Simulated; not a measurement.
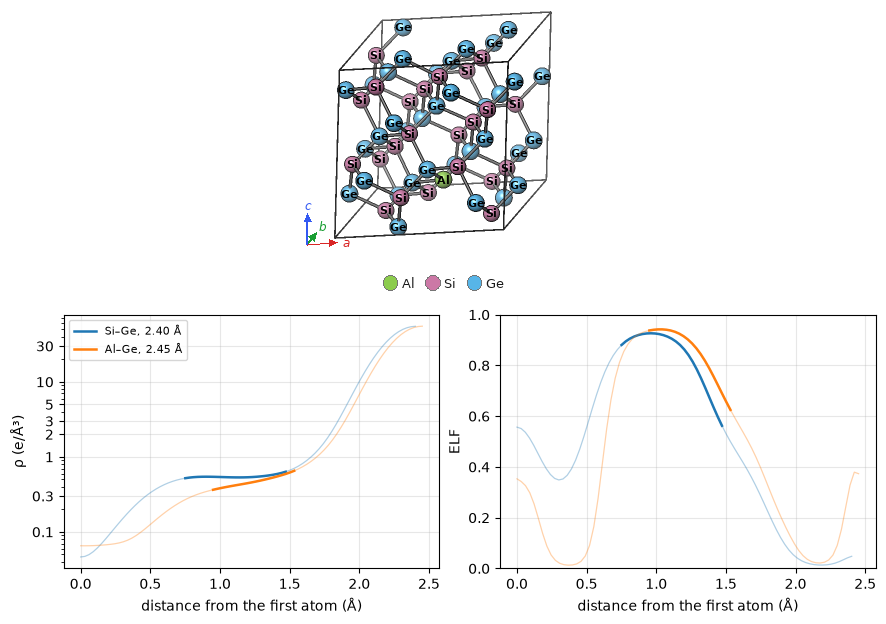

*AlSi23Ge24 (cell charge +1, with a compensating background) (cell with a defect). Valence electron density and electron localisation function along straight lines between neighbouring atoms. Thin, pale parts lie inside the atomic spheres. The structure is drawn too.*

All numbers below come from DFT PBE, scalar-relativistic, plane waves, PAW.

In a PAW calculation such maps are meaningful between the atoms, not at the nuclei.

Q: What can be read from the curves?

A: Si–Ge (2.40 Å): the density is about 0.54 e/Å³ at the midpoint; the ELF peaks at about 0.95 between the atoms.
Al–Ge (2.45 Å): ρ is about 0.46 e/Å³ halfway; the ELF peaks at about 0.95 between the atoms.

Timing: a run of the PBE relaxation behind this (48 atoms in its input) needed 3.4 min (wall time) on 4 threads of Arm Neoverse N1, with a peak memory of 2.8 GiB. The host was shared with other jobs. The program was a development build.
